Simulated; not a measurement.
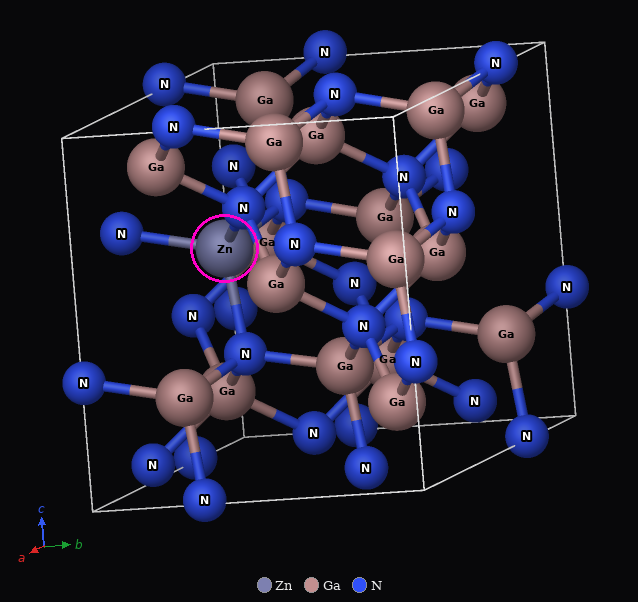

A ball-and-stick rendering, viewed slightly off an axis. The frame is the simulation cell; atoms at its boundary are shown with their periodic copies.

Size of the cell: a = 7.497 Å, b = 7.497 Å, c = 7.497 Å, α = 78.19°, β = 78.19°, γ = 78.19°.

Connected in the drawing: Ga–N up to 2.43 Å, N–Zn up to 2.51 Å (cut-off distances).

The composition is ZnGa₁₇N₁₈.

Q: Which Bravais lattice does it have?

A: Rhombohedral (trigonal R) lattice; the crystal system is trigonal.

Q: Name the atom inside the ring and give its neighbours.

A: It is the only zinc atom in the cell, bonded to four N in a tetrahedral arrangement at about 2.0 Å.

Q: Give the coordination environment of Ga.

A: Four N in a tetrahedral arrangement at about 1.9 Å.

Q: Describe the bonded network.

A: The bonds build a three-dimensional framework.

Source of the structure: a structure listed in the Materials Project, repeated into a supercell with a point defect put in. The atoms were relaxed in a fixed cell with the program, DFT LDA, scalar-relativistic, plane waves, PAW.

The LDA relaxation behind this (36 atoms in its input) took 9.8 min (wall time) on 4 threads of AMD EPYC (Zen 3), with a peak memory of 1.9 GiB. Command: `dft run input.yaml --threads 4 --pin off --max-ram 8192MiB --backend cpu --events-out ev --progress --plain --runs-dir out`. The host was shared, and the program was a development build.
